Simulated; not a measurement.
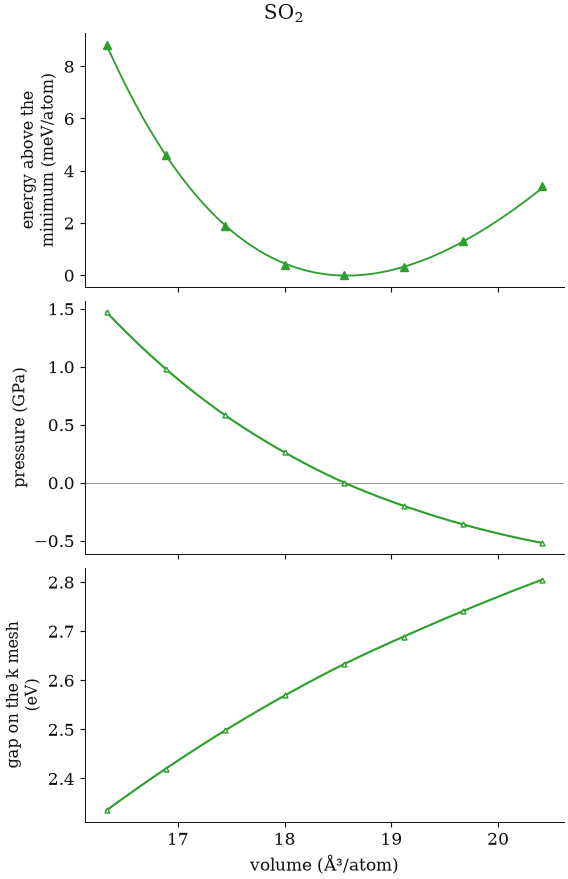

The picture above shows the energy above the minimum, pressure and gap on the k mesh against volume for SO₂, space group Aea2 (No. 41).

Cell as given: a = 6.097 Å, b = 4.276 Å, c = 4.276 Å, α = 87.44°, β = 90.00°, γ = 90.00°; 6 atoms.

Calculation: third-order Birch-Murnaghan fit to density functional energies at scaled volumes of the given relaxed cell, shape and atoms relaxed at each volume (as far as symmetry leaves them free); energies count from the fitted minimum; plane waves with PAW datasets, Γ-centred k mesh. Level: PBE with D3(BJ), no spin polarisation.

```csv
setting,value
wave cutoff,420 eV
k mesh,4×6×6
occupations,Gaussian
smearing width,0.02 eV
```

Give the values behind the plot as a table.

| volume (Å³/atom) | energy above the minimum (meV/atom) | pressure (GPa) | gap on the k mesh (eV) |
| --- | --- | --- | --- |
| 16.332 | 8.8 | 1.47 | 2.335 |
| 16.888 | 4.6 | 0.98 | 2.420 |
| 17.445 | 1.9 | 0.58 | 2.498 |
| 18.002 | 0.4 | 0.26 | 2.569 |
| 18.559 | 0.0 | 0.00 | 2.633 |
| 19.116 | 0.3 | −0.20 | 2.689 |
| 19.672 | 1.3 | −0.36 | 2.741 |
| 20.415 | 3.4 | −0.52 | 2.805 |

Wall times with 6 atoms in the input, where recorded: PBE+D3(BJ) fixed-volume relaxation (7 runs), 46 to 68 s each; PBE+D3(BJ) cell relaxation, 64 s. They ran on one thread of Arm Neoverse V2. Each time covers all that its run computed. The hosts were shared, so the times are rough. The program was a development build.
